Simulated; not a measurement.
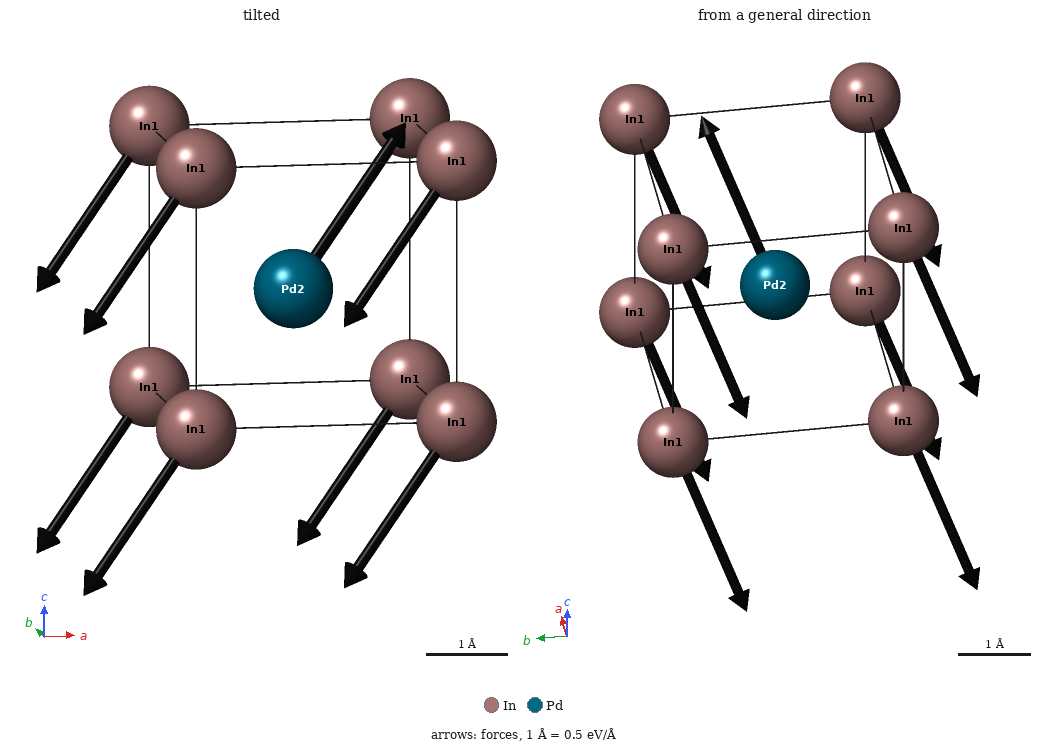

Drawn in the spheres-only manner and seen slightly off an axis and from a general direction. Thin lines show the simulation cell, with boundary atoms drawn in all their periodic places. The arrows are the computed forces on the atoms.

System: InPd. Setup: DFT PBE, scalar-relativistic, plane waves, PAW; plane waves up to 420 eV, a 12×12×12 grid in reciprocal space, Gaussian smearing of 0.1 eV, no spin polarisation.

### Would an optimiser stop at this geometry?

No. The atoms still feel forces of up to about 1.1 eV/Å, far above a usual threshold of 0.01 to 0.03 eV/Å.

### On which atom is the force largest?

In1 and Pd2, about 1.1 eV/Å.

Provenance: a structure listed in the Materials Project. The cell was then strained or its atoms displaced on purpose. It was the input of a calculation with the program.

Time and hardware: the PBE single point behind this (2 atoms in its input) took 2.1 min of wall time on one thread (processor not recorded). The program was a development build.
